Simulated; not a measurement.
**Al18CuN18 (cell charge +1, with a compensating background) (cell with a defect): density, localisation and related maps**

```cif
data_structure
_symmetry_space_group_name_H-M 'P 1'
_symmetry_Int_Tables_number 1
_cell_length_a 7.3875
_cell_length_b 7.3875
_cell_length_c 7.3875
_cell_angle_alpha 78.925
_cell_angle_beta 78.925
_cell_angle_gamma 78.925
_cell_volume 383.23
loop_
_atom_site_label
_atom_site_type_symbol
_atom_site_fract_x
_atom_site_fract_y
_atom_site_fract_z
_atom_site_occupancy
Al1 Al 0.61198 0.27874 0.61059 1
Al2 Al 0.28054 0.61018 0.61059 1
Al3 Al 0.93909 0.29151 0.29192 1
Al4 Al 0.29330 0.29149 0.93770 1
Al5 Al 0.61198 0.61017 0.27915 1
Al6 Al 0.94588 0.94408 0.61521 1
Al7 Al 0.29331 0.93729 0.29191 1
Al8 Al 0.94589 0.61480 0.94448 1
Al9 Al 0.61661 0.94408 0.94449 1
Al10 Al 0.56063 0.55883 0.89017 1
Al11 Al 0.22931 0.87907 0.87947 1
Al12 Al 0.89157 0.55883 0.55924 1
Al13 Al 0.22494 0.55748 0.22354 1
Al14 Al 0.56064 0.88977 0.55924 1
Al15 Al 0.88087 0.22751 0.87946 1
Al16 Al 0.22494 0.22313 0.55789 1
Al17 Al 0.88086 0.87905 0.22791 1
Al18 Al 0.55929 0.22314 0.22354 1
N1 N 0.73699 0.40934 0.73559 1
N2 N 0.41114 0.73519 0.73559 1
N3 N 0.07529 0.40921 0.40962 1
N4 N 0.41101 0.40920 0.07389 1
N5 N 0.73699 0.73518 0.40974 1
N6 N 0.07396 0.07215 0.73840 1
N7 N 0.41102 0.07348 0.40961 1
N8 N 0.07396 0.73800 0.07256 1
N9 N 0.73981 0.07215 0.07256 1
N10 N 0.35286 0.35106 0.68076 1
N11 N 0.01969 0.68445 0.68485 1
N12 N 0.68215 0.35105 0.35146 1
N13 N 0.01642 0.35773 0.01498 1
N14 N 0.35286 0.68035 0.35146 1
N15 N 0.68625 0.01788 0.68485 1
N16 N 0.01640 0.01458 0.35816 1
N17 N 0.68625 0.68444 0.01830 1
N18 N 0.35954 0.01460 0.01499 1
Cu1 Cu 0.08965 0.08785 0.08831 1
```

The program warned that a starting moment wasn't kept; spin-polarised, but the moments vanished.

Level of theory: DFT PBE, scalar-relativistic, plane waves, PAW.

The density is the valence pseudo-density of a PAW calculation; it isn't the true density close to the nuclei.

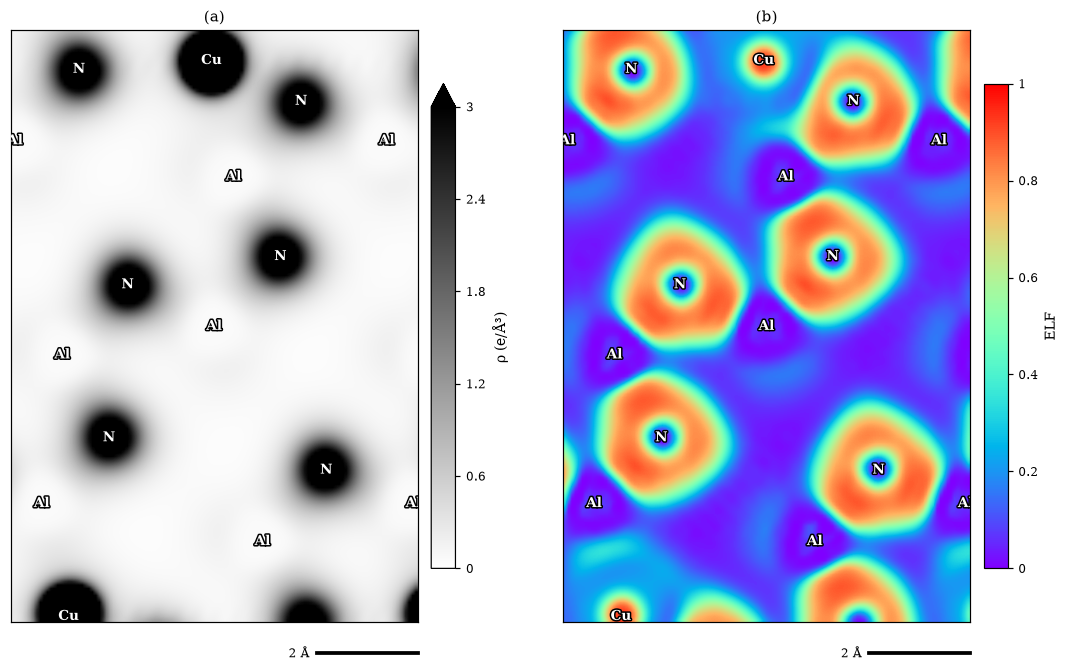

Figure 1. (a) valence charge density (pseudo); (b) electron localisation function on the (011̄) plane of the calculation cell.

### Read the bonding off the picture.

The section cuts through Al, N and Cu sites.
Al–N (1.87 Å): the density is about 0.71 e/Å³ at the midpoint; the ELF peaks at about 0.90 between the atoms.
Cu–N (1.96 Å): ρ is about 0.68 e/Å³ halfway; the ELF peaks at about 0.75 in the valence shell of N, 0.6 Å from its nucleus, and is about 0.20 at the midpoint.
Al–Cu (2.31 Å): the density is about 0.35 e/Å³ at the midpoint; the ELF is about 0.30 at the midpoint: no localised pair shows between them.
Al–N (1.91 Å): ρ is about 0.66 e/Å³ halfway; the ELF peaks at about 0.90 between the atoms: a shared but strongly polarised pair.
Al–N (2.01 Å): the density is about 0.55 e/Å³ at the midpoint; the ELF peaks at about 0.85 in the valence shell of N, 0.8 Å from its nucleus, and is about 0.85 at the midpoint.
Between the atoms the lowest density in this plane is 0.04 e/Å³.
The features right at Cu lie inside the PAW spheres, where the map follows smoothed inner orbitals and isn't to be read closely.

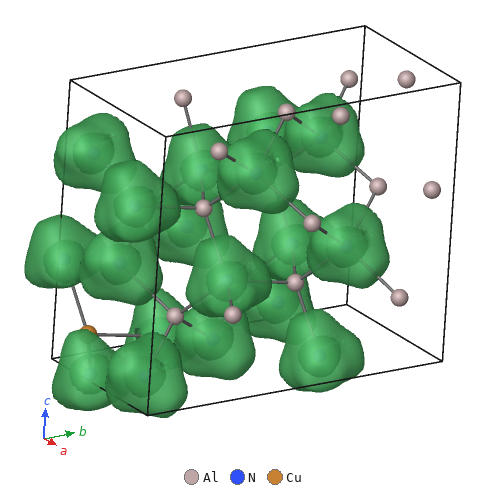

Figure 2. Isosurface of the ELF at 0.75 (green), seen slightly off an axis. Core shells and regions of very low density are left out. Sticks mark near contacts.

### Identify the bonds, lone pairs and shells in this picture.

The ELF exceeds this value in 18 regions on N in which the atom's valence shell and bonds are merged, counted in one cell of 37 atoms. Regions shared between cells count once. Profiles from the grid: Al–N (1.84 Å): the ELF peaks at about 0.90 between the atoms.

### Metal or insulator at this level of theory?

It is gapped, with a Kohn–Sham gap of 4.0 eV at the computed k-points, an upper bound to the gap of this method.

Cost: the PBE relaxation behind this (37 atoms in its input) took 37 s (wall time) on 4 threads of virtual AMD Turin (Zen 5), with a peak memory of 1.3 GiB. Launch command: `dft run input.yaml --threads 4 --pin off --max-ram 10240MiB --backend cpu --events-out ev --progress --plain --runs-dir out`. The host was shared, so the time is rough. The program was a development build.
